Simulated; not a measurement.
Ti

```yaml
crystal:
  lattice:
    - [1.47500, 2.55477, 0.00000]
    - [-4.42500, 2.55477, 0.00000]
    - [0.00000, 0.00000, 4.68000]
  atoms:
    - { symbol: Ti, position: [0.00000, 0.82699, 0.74988] }
    - { symbol: Ti, position: [0.50000, 0.32699, 0.74988] }
    - { symbol: Ti, position: [0.49892, 0.67409, 0.25012] }
    - { symbol: Ti, position: [0.99892, 0.17409, 0.25012] }
```

Space group Cmcm (the run itself found P-1); changed on purpose from its base cell (atoms moved at random by about 0.05 A); computed pressure about −6 GPa in this cell.

Theory: Kohn-Sham DFT of a periodic cell, PBEsol, built-in PAW.

The density is the valence pseudo-density of a PAW calculation; it isn't the true density close to the nuclei.

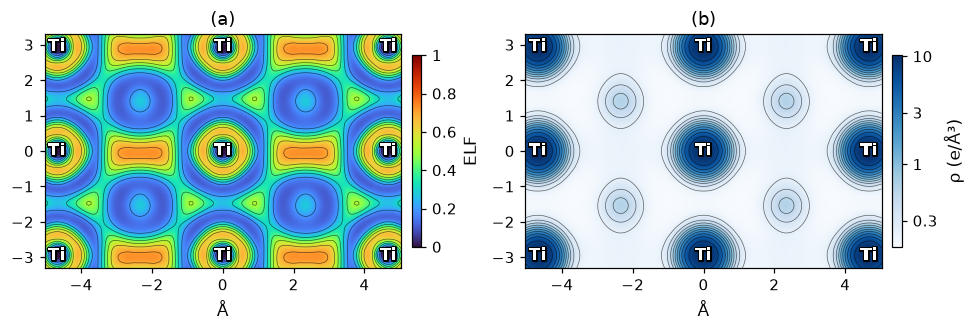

Figure 1. (a) electron localisation function; (b) valence charge density (pseudo) on the (110) plane of the conventional cell.

Q: Describe what can be read from this map.

A: The section cuts through Ti sites. Atoms just off the plane (Ti, 0.9 Å away) can leave unmarked features too. Ti–Ti (2.95 Å): ρ is about 0.19 e/Å³ halfway; the ELF is about 0.25 at the midpoint; no shared electron pair shows on this line. Between the atoms the lowest density in this plane is 0.17 e/Å³. The ELF has a maximum of about 0.75 in the space between the atoms, on no atom or two-centre bond. The features right at Ti lie inside the PAW spheres, where the map follows smoothed inner orbitals and isn't to be read closely.

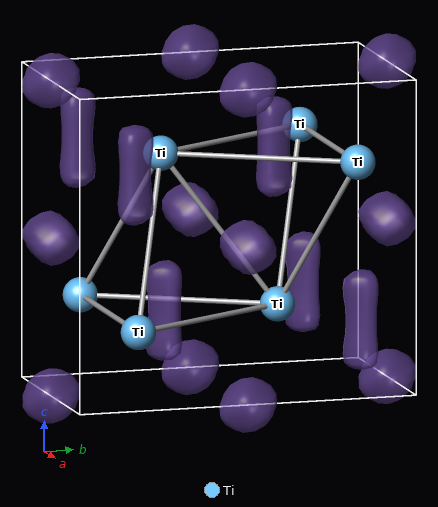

Figure 2. Isosurface of the electron localisation function at 0.65 (purple), seen slightly off an axis. Core shells and regions of very low density are left out. Sticks mark near contacts.

Q: Describe the localisation domains.

A: At this value the surface marks out eight pockets between the atoms, centred on no nucleus (multi-centre or interstitial), counted in one cell of 4 atoms. Regions shared between cells count once. There are no localised bonds or lone pairs at this value. Profiles from the grid: Ti–Ti (2.87 Å): the ELF is about 0.20 at the midpoint; no localised pair shows between them. Ti–Ti (2.94 Å): the ELF is about 0.25 at the midpoint; no shared electron pair shows on this line.

Q: Does the calculation give a band gap?

A: It is metallic or semimetallic at this level of theory: no gap opens.

Run time: a run of the PBEsol single point behind this (2 atoms in its input) took 21 s on one thread of Intel Xeon at 2.3 GHz, with a peak memory of 0.47 GiB. Command: `dft run input.yaml --threads 1 --pin off --max-ram 3584MiB --backend cpu --events-out ev --progress --plain --runs-dir out`. The host was shared with other jobs. The program was a development build.
